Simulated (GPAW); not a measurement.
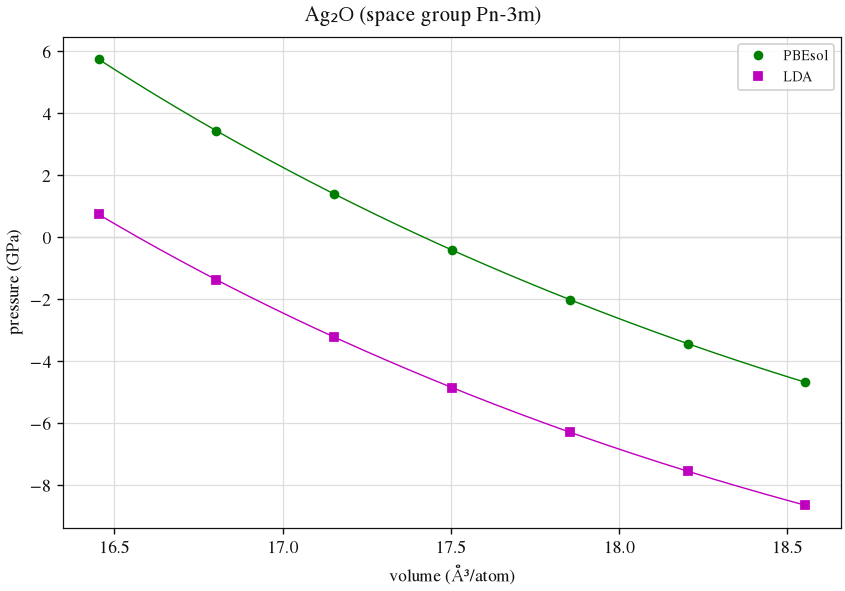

Computed with GPAW 26.7.0: PAW DFT in plane waves, on a grid or in atomic orbitals, no spin polarisation; energies at scaled volumes of the given cell, shape and fractions fixed, counted from the fit's minimum, third-order Birch-Murnaghan fit. All runs: no spin polarisation.

- k mesh: 4×4×4
- occupations: Fermi–Dirac
- smearing width: 0.05 eV
- potentials: PAW data sets made by gpaw setup for the functional
- wave cutoff: 800 eV

Pressure against volume, with one curve for each functional, for Ag₂O (space group Pn-3m).

The fitted equilibrium volumes, smallest first, are LDA 16.581, PBEsol 17.431 Å³/atom. The fitted bulk moduli, smallest first, are PBEsol 86.9, LDA 101.3 GPa. For PBEsol, the pressure falls from 5.75 GPa at volume 16.45 Å³/atom to −4.68 GPa at 18.55 Å³/atom, and changes sign near 17.42 Å³/atom. For LDA, the pressure falls from 0.74 GPa at volume 16.45 Å³/atom to −8.65 GPa at 18.55 Å³/atom, and changes sign near 16.58 Å³/atom.

Wall-clock times with 6 atoms in the input: LDA equation of state, 4.9 min; PBEsol equation of state, 5 min. They ran on one thread of AMD EPYC 7B13 (Zen 3). The times give a sense of scale, and aren't a controlled comparison. The hosts were shared, so the times are rough.
